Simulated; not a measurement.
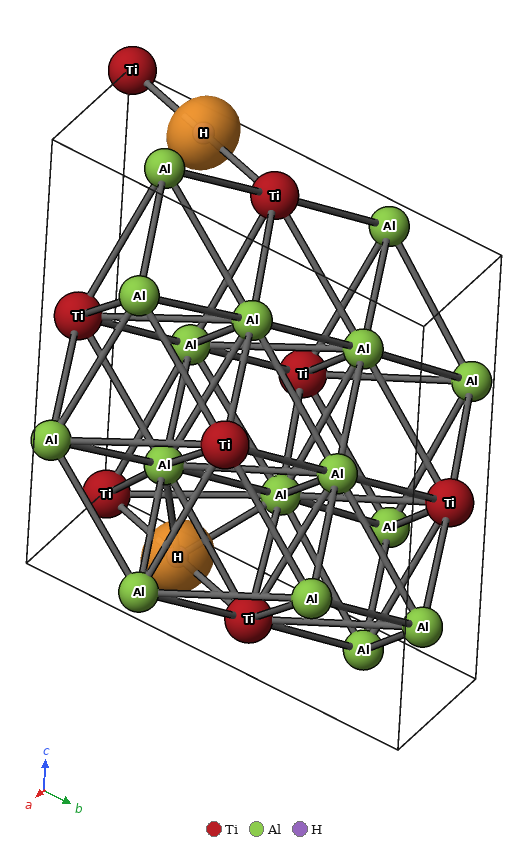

Figure 1: Ti4Al12H (cell with a defect). Isosurface of the ELF at 0.75 (orange), seen slightly off an axis. Only the valence region is drawn (cores and ρ < 0.01 e/Å³ removed). Sticks mark near contacts.

Computed without spin polarisation.

Theory: DFT PBE, scalar-relativistic, plane waves, PAW.

In a PAW calculation such maps are meaningful between the atoms, not at the nuclei.

What do the ELF domains correspond to?

Answer. At this value the surface marks out one region around a hydrogen nucleus, counted in one cell of 17 atoms. Regions shared between cells count once.

Values along some short contacts:
Ti–H (1.93 Å): the ELF climbs to about 1 towards the hydrogen. Al–H (2.07 Å): the ELF climbs to about 1 towards the hydrogen.

Timing: the PBE relaxation behind this (17 atoms in its input) took 43 s of wall time on 4 threads of Intel Xeon at 2.7 GHz, with a peak memory of 0.87 GiB. The host was shared, and the program was a development build.
